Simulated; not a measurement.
## RbBr: a changed input and its effect

System: RbBr (2 atoms in the cell).
Method of run 1: Kohn-Sham DFT of a periodic cell, PBE, all-electron LAPW, scalar-relativistic, no spin polarisation.

The structure derives from an entry of the Crystallography Open Database. Text and figures count atoms from 1; the logs count them from 0 in places.

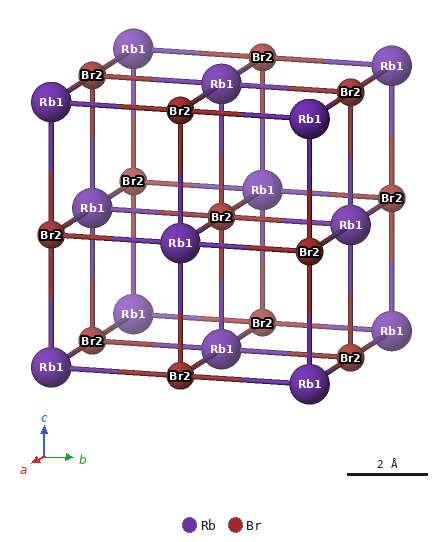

**Figure 1.** The input geometry (ball-and-stick view of the cell 4 times as large as that of the calculation, set on its symmetry axes, seen slightly off an axis; atoms are numbered from 1 in the order of the input).

**The input, run 1**
```yaml
crystal:
  lattice:
    - [0.0, 3.427, 3.427]
    - [3.427, 0.0, 3.427]
    - [3.427, 3.427, 0.0]
  atoms:
    - { symbol: Rb, position: [0.0, 0.0, 0.0] }
    - { symbol: Br, position: [0.5, 0.5, 0.5] }
kpoints:
  mp_grid: { grid: [5, 5, 5] }
scf:
  occupations: { method: fermi_dirac, width: 0.05 }
hamiltonian:
  xc: pbe
  pseudopotentials: { kind: all_electron, lapw: { basis_error: 0.001 } }
output:
  forces: true
  stress: true
relax:
  f_tol: 0.02
  max_steps: 60
  cell: {}
```

Command:
```bash
dft run input.yaml --threads 1 --pin off --max-ram 3072MiB --backend cpu --events-out ev --progress --plain --runs-dir out
```

Hardware: 1 thread of Intel Xeon (Sapphire Rapids), 64 GiB of memory available, shared host.

**Output, shortened to warnings, some set-up lines, iterations and results (run 1)**
```
Basis set: ecut = 127.29400646664806 eV, 259 PW (Γ), exchange–correlation at level 2
Symmetry: 48 space group operations
k-points: 10 of 125
Initial density: superposition of atomic densities (chi_scale 0.1, normalization cell, long waves kept (reshape's long-wave potential 0.00 eV rms))
[...]
SCF iter   1: F=—  HF=-152051.503598 eV  |F-HF|=—  |Δ(HF+E_count)|=         —  Δρ=1.43e-2  dr2=4.62e-1  ethr=9.24e-4  ⟨swp⟩=2.0  Hψ=1740  notcnv=0
SCF iter   2: F=—  HF=-152051.276742 eV  |F-HF|=—  |Δ(HF+E_count)|=   2.27e-1  Δρ=3.26e-3  dr2=2.16e-2  ethr=4.31e-5  ⟨swp⟩=2.0  Hψ=1570  notcnv=0
SCF iter   3: F=—  HF=-152051.283361 eV  |F-HF|=—  |Δ(HF+E_count)|=   6.62e-3  Δρ=2.00e-3  dr2=8.67e-3  ethr=4.31e-5  ⟨swp⟩=2.0  Hψ=959  notcnv=0
SCF iter   4: F=—  HF=-152051.289704 eV  |F-HF|=—  |Δ(HF+E_count)|=   6.34e-3  Δρ=3.12e-4  dr2=1.78e-4  ethr=1.73e-5  ⟨swp⟩=2.9  Hψ=959  notcnv=0
SCF iter   5: F=—  HF=-152051.290012 eV  |F-HF|=—  |Δ(HF+E_count)|=   3.08e-4  Δρ=5.17e-5  dr2=4.04e-6  ethr=3.57e-7  ⟨swp⟩=2.9  Hψ=947  notcnv=0
[... 22 lines ...]
relax step   4: F+E_penalty+E_count = -152051.30715137 eV  Δ(F+E_penalty+E_count) = -7.888e-5 eV  max|allowed force component| = 8.320e-32 eV/Å  Δτ_max = 0.0000 Å  P = +0.004 …
SCF iter   1: F=—  HF=-152051.307186 eV  |F-HF|=—  |Δ(HF+E_count)|=         —  Δρ=4.90e-6  dr2=6.22e-8  ethr=1.24e-10  ⟨swp⟩=4.0  Hψ=1546  notcnv=0
SCF iter   2: F=-152051.307151 eV  HF=-152051.307151 eV  |F-HF|=1.12e-8  |Δ(HF+E_count)|=   3.42e-5  Δρ=2.06e-6  dr2=1.08e-8  ethr=1.24e-10  ⟨swp⟩=3.0  Hψ=990  notcnv=0
SCF 5 converged in 2 iterations: F = -152051.307151 eV  dr2 = 1.08e-8
relax step   5: F+E_penalty+E_count = -152051.30715132 eV  Δ(F+E_penalty+E_count) = +4.916e-8 eV  max|allowed force component| = 1.356e-31 eV/Å  Δτ_max = 0.0000 Å  P = +0.004 …
basis re-selected at this cell: Δ(F+E_penalty+E_count) = +4.916e-8 eV, ΔP = +0.000 GPa vs the last step (what re-selecting the basis moved, after the strain that the cell walked since its last selection, with what the two solves' SCF thresholds leave and, on support functions, any second-order …
SCF converged after 2 iterations
Free energy (F): -152051.307151 eV
Harris-Foulkes:  -152051.307151 eV  (|F-HF|=1.12e-8)
Internal energy: -152051.307151 eV  (E = F + TS)
E sigma→0 (E₀):  -152051.307151 eV
Fermi energy:    4.283496 eV
--- Per-component energies (eV) ---
  E_band       = -4318.470362
  E_kinetic    = 156113.938652
  E_xc         = -5257.153734
  E_electrostatic = -302908.092069  (all electrons and nuclei)
  E_smearing   = -0.000000  (= −TS)
  E_closure    = 0.000000  (closes the sum)
  E_atoms      = -152045.227687  (free atoms, spherical and without spin; not in F)
  Σ components = -152051.307151   (vs F -152051.307151, Δ=0.00e0)
  Basis errors (estimates in eV, not in F): energy 4.2e-4 per atom: plane waves 3.7e-4 (2.1e-4 summed), levels above the bands 1.2e-53, relativity 2.4e-8, radial functions 5.2e-5, core shells 6.7e-8; eigenvalues (radial functions only) 3.2e-6; not estimated: angular momenta, meshes, grids; target …
--- Forces (eV/Å), atoms counted from 1 ---
  atom   1  Rb    -0.00000000    -0.00000000    -0.00000000
  atom   2  Br     0.00000000     0.00000000    -0.00000000
  max |Σ_I F_I| component: 8.22e-32 eV/Å
--- Stress (GPa, compression-positive) ---
        0.004390      -0.000000      -0.000000
       -0.000000       0.004390      -0.000000
       -0.000000      -0.000000       0.004390
  P = ⅓ Tr σ = 0.0044 GPa (0.044 kbar)
--- Relaxed structure (4 steps of the walk, 4 accepted, 1 SCFs on fresh bases) ---
  F+E_penalty+E_count = -152051.30715132 eV   max|allowed force component| = 1.356e-31 eV/Å   (the final SCF, on the basis selected at the relaxed cell)
  cell:  # Å, volume = 86.3650 Å³
    - [1.687368488033085e-34, 3.5083473844571937, 3.5083473844571937]
    - [3.5083473844571937, 3.5025947747521403e-34, 3.5083473844571937]
    - [3.5083473844571937, 3.5083473844571937, 7.229059071670618e-34]
  atoms:
    - { symbol: Rb, position: [-2.3416131023868917e-36, 4.244173747970488e-36, 5.414980299208124e-36] }
    - { symbol: Br, position: [0.5, 0.5, 0.5] }
```

For run 2 the input was changed thus:
```diff
+magnetization:
+  noncollinear: true
+  spin_orbit: true
```

Predict how the results change.

Spin–orbit coupling is switched on. The total energies belong to different models, so their difference says nothing on which is more stable or more accurate. The number of SCF iterations is the same. On the same kind of shared host run 2 took about 6.5 times as long.

**Output, shortened to warnings, some set-up lines, iterations and results (run 2)**
```
Basis set: ecut = 127.29645211758486 eV, 259 PW (Γ), exchange–correlation at level 2
Symmetry: 48 space group operations + 48 with time reversal
k-points: 10 of 125
Initial density: superposition of atomic densities (chi_scale 0.1, normalization cell, long waves kept (reshape's long-wave potential 0.00 eV rms))
[...]
SCF iter   1: F=—  HF=-152063.382505 eV  |F-HF|=—  |Δ(HF+E_count)|=         —  Δρ=1.43e-2  dr2=4.62e-1  dr2_m=0.00e0 (ungated)  ethr=9.23e-4  |M|=0.00e0 ∫|m|=0.00e0 μB  …
SCF iter   2: F=—  HF=-152063.174928 eV  |F-HF|=—  |Δ(HF+E_count)|=   2.08e-1  Δρ=7.54e-3  dr2=1.30e-1  dr2_m=0.00e0 (ungated)  ethr=9.23e-4  |M|=0.00e0 ∫|m|=0.00e0 μB  …
SCF iter   3: F=—  HF=-152063.160174 eV  |F-HF|=—  |Δ(HF+E_count)|=   1.48e-2  Δρ=2.08e-3  dr2=9.08e-3  dr2_m=0.00e0 (ungated)  ethr=1.82e-5  |M|=0.00e0 ∫|m|=0.00e0 μB  …
SCF iter   4: F=—  HF=-152063.168125 eV  |F-HF|=—  |Δ(HF+E_count)|=   7.95e-3  Δρ=4.13e-4  dr2=3.30e-4  dr2_m=0.00e0 (ungated)  ethr=1.82e-5  |M|=0.00e0 ∫|m|=0.00e0 μB  …
SCF iter   5: F=—  HF=-152063.168718 eV  |F-HF|=—  |Δ(HF+E_count)|=   5.93e-4  Δρ=5.51e-5  dr2=4.68e-6  dr2_m=0.00e0 (ungated)  ethr=6.60e-7  |M|=0.00e0 ∫|m|=0.00e0 μB  …
[... 22 lines ...]
relax step   4: F+E_penalty+E_count = -152063.18590517 eV  Δ(F+E_penalty+E_count) = -7.907e-5 eV  max|allowed force component| = 1.190e-29 eV/Å  Δτ_max = 0.0000 Å  P = +0.004 …
SCF iter   1: F=—  HF=-152063.185905 eV  |F-HF|=—  |Δ(HF+E_count)|=         —  Δρ=5.26e-6  dr2=7.31e-8  dr2_m=0.00e0 (ungated)  ethr=1.46e-10  |M|=0.00e0 ∫|m|=0.00e0 μB  …
SCF iter   2: F=-152063.185905 eV  HF=-152063.185905 eV  |F-HF|=2.10e-8  |Δ(HF+E_count)|=   1.36e-8  Δρ=3.60e-6  dr2=3.38e-8  dr2_m=0.00e0 (ungated)  ethr=1.46e-10  …
SCF 5 converged in 2 iterations: F = -152063.185905 eV  dr2 = 3.38e-8
relax step   5: F+E_penalty+E_count = -152063.18590512 eV  Δ(F+E_penalty+E_count) = +5.498e-8 eV  max|allowed force component| = 8.415e-30 eV/Å  Δτ_max = 0.0000 Å  P = +0.004 …
basis re-selected at this cell: Δ(F+E_penalty+E_count) = +5.498e-8 eV, ΔP = +0.000 GPa vs the last step (what re-selecting the basis moved, after the strain that the cell walked since its last selection, with what the two solves' SCF thresholds leave and, on support functions, any second-order …
SCF converged after 2 iterations
Magnetization: |M| = 0.0000 μB,  M = (+0.0000, +0.0000, +0.0000) μB
Absolute magnetization: 0.0000 μB (∫|m|)
  site 0: m = (+0.0000, +0.0000, +0.0000) μB, |m| = 0.0000 μB  (R = 1.72 Å)
  site 1: m = (+0.0000, +0.0000, +0.0000) μB, |m| = 0.0000 μB  (R = 1.68 Å)
Free energy (F): -152063.185905 eV
Harris-Foulkes:  -152063.185905 eV  (|F-HF|=2.10e-8)
Internal energy: -152063.185905 eV  (E = F + TS)
E sigma→0 (E₀):  -152063.185905 eV
Fermi energy:    4.345110 eV
--- Per-component energies (eV) ---
  E_band       = -4319.301973
  E_kinetic    = 156173.603224
  E_xc         = -5257.930809
  E_electrostatic = -302978.858321  (all electrons and nuclei)
  E_smearing   = -0.000000  (= −TS)
  E_closure    = 0.000000  (closes the sum)
  E_atoms      = -152057.100337  (free atoms, spherical and without spin; not in F)
  Σ components = -152063.185905   (vs F -152063.185905, Δ=0.00e0)
  Basis errors (estimates in eV, not in F): energy 4.2e-4 per atom: plane waves 3.7e-4 (2.1e-4 summed), levels above the bands 2.0e-53, relativity 3.8e-8, radial functions 5.2e-5, core shells 6.7e-8; eigenvalues (radial functions only) 3.2e-6; not estimated: angular momenta, meshes, grids; target …
--- Forces (eV/Å), atoms counted from 1 ---
  atom   1  Rb     0.00000000     0.00000000     0.00000000
  atom   2  Br     0.00000000    -0.00000000     0.00000000
  max |Σ_I F_I| component: 2.52e-29 eV/Å
--- Stress (GPa, compression-positive) ---
        0.004363      -0.000000      -0.000000
       -0.000000       0.004363      -0.000000
       -0.000000      -0.000000       0.004363
  P = ⅓ Tr σ = 0.0044 GPa (0.044 kbar)
--- Relaxed structure (4 steps of the walk, 4 accepted, 1 SCFs on fresh bases) ---
  F+E_penalty+E_count = -152063.18590512 eV   max|allowed force component| = 8.415e-30 eV/Å   (the final SCF, on the basis selected at the relaxed cell)
  cell:  # Å, volume = 86.3692 Å³
    - [1.0666067273455557e-34, 3.508404460458184, 3.508404460458184]
    - [3.508404460458184, 2.3860877200002255e-35, 3.508404460458184]
[...]
```

**The two runs side by side**

```csv
quantity,run 1,run 2
outcome,converged,converged
free energy per atom (eV),−76025.6536,−76031.5930
pressure (GPa),0.00,0.00
largest force (eV/Å),0.000,0.000
SCF iterations,22,22
irreducible k-points,10,10
wall time (shared host),5.8 s,38 s
```
